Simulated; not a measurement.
Read the following structure.

```xyz
35
Lattice="8.1325 0.0000 0.0000 -2.7108 7.6674 0.0000 0.0000 0.0000 26.4906" Properties=species:S:1:pos:R:3 pbc="T T T"
Mo    0.9036    1.2779    8.8160
Mo    0.0000    3.8337    8.8160
Mo   -0.9036    6.3895    8.8160
Mo    3.6145    1.2779    8.8160
Mo    2.7108    3.8337    8.8160
Mo    1.8072    6.3895    8.8160
Mo    6.3253    1.2779    8.8160
Mo    5.4217    3.8337    8.8160
Mo    4.5181    6.3895    8.8160
Mo    1.8040    2.5543   10.9565
Mo    0.9022    5.1100   10.9656
Mo    0.0139    7.6546   10.9719
Mo    4.5198    2.5585   10.9563
Mo    3.5978    5.1206   10.9717
Mo    5.4212    0.0001   10.9631
Mo    7.2282    2.5547   10.9757
Mo    6.3254    5.1078   10.9560
Mo    0.0021    0.0021   10.9561
Mo    2.6954    3.8262   13.1012
Mo    1.8129    6.4004   13.2753
Mo    3.6260    1.2831   13.0885
Mo    5.4205    3.8373   13.1182
Mo    4.5216    6.4017   13.0852
Mo    6.3289    1.2830   13.1177
Mo   -0.0055    3.8256   13.1144
Mo   -0.9036    6.3715   13.1031
Mo    0.9073    1.2776   13.1180
C     5.7741    0.4594   16.4229
C     2.2280    6.9088   16.4493
O     1.9451    6.4290   17.6746
O     1.7858    6.3115   15.4569
H     5.2452    1.2423   15.8439
H     6.0251    0.8162   17.4257
H     6.6934    0.2452   15.8409
H     1.3990    5.6275   17.5357
```

Q: Give a crystallographic description of this input.

A: The structure is one of Mo₂₇H₄C₂O₂. Content of the cell: 27 Mo, 4 H, 2 C, 2 O (Z = 1).

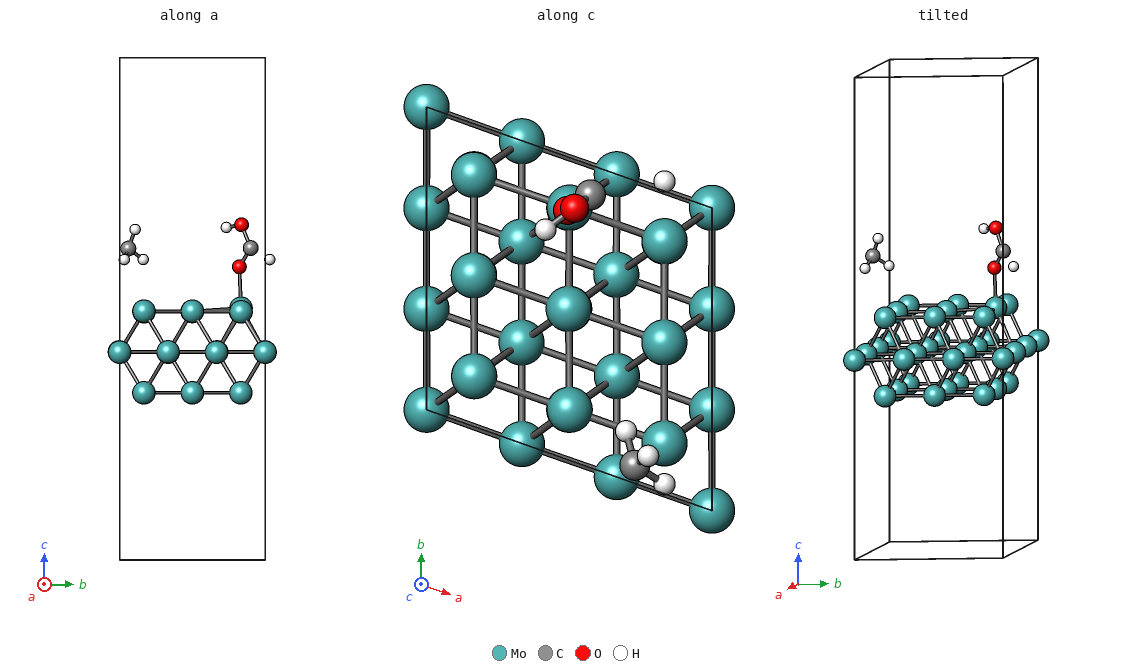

The crystal in a ball-and-stick representation, seen along the a axis, along the c axis and slightly off an axis. The lines enclose the simulation cell; boundary atoms appear with their images.

The model was built from a structure based on an entry of the Crystallography Open Database, from which, or from its relaxed cell, a slab was cut and an adsorbate added. Earlier steps of the study may have refined or changed the cell and positions. The program was used for an electronic-structure calculation on it.

Cost: the PBE+D3(BJ) single point behind this (35 atoms in its input) took 39 s (wall time) on 8 threads of Intel Xeon Platinum 8488C (Sapphire Rapids), with a peak memory of 7.8 GiB. Command: `dft run input.yaml --threads 8 --pin off --max-ram 20480MiB --backend cpu --events-out ev --progress --plain --runs-dir out`. The host was shared with other jobs. The program was a development build.
